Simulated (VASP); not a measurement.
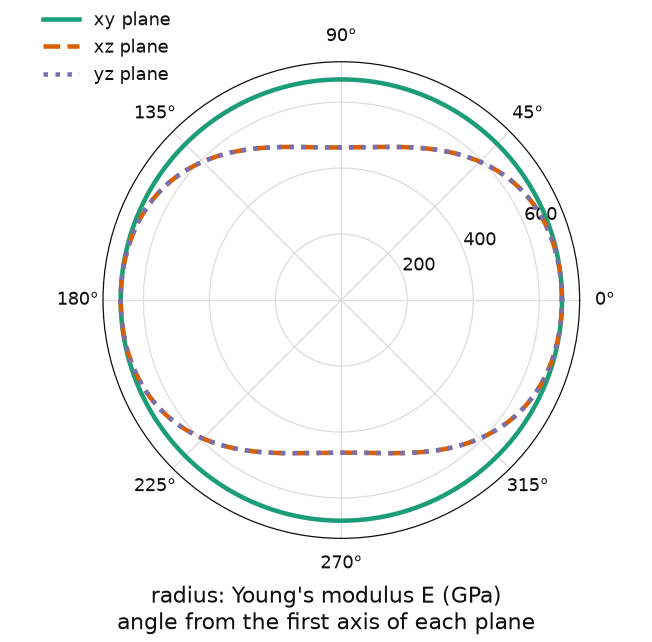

The plot gives the computed Young's modulus as a function of direction in the xy, xz and yz planes.

How it was computed, with VASP 6.6.1: plane-wave DFT, no spin polarisation; elastic constants in Voigt order on the axes of the given cell. Level: PBEsol.

Q: For which of these solids was it computed?
A. Si, P6/mmm (No. 191), 14.7 Å³/atom
B. BAs, Pm-3m (No. 221), 12.2 Å³/atom
C. TiB₂, P6/mmm (No. 191), 8.4 Å³/atom

A: C, TiB₂: E along x, y, z: 669, 669, 463 GPa. The others give: BAs, E along x, y, z: 404, 404, 404 GPa; Si, E along x, y, z: 165, 165, 261 GPa.

For BAs, limits of the calculation: imaginary modes.

Time and hardware: 3 timed runs behind this (PBEsol elastic-constant) took 64 s to 3.6 min of wall time each, on one MPI rank of AMD EPYC 7R43 (Zen 3) or Intel Xeon Platinum 8488C (Sapphire Rapids). Shared hosts.
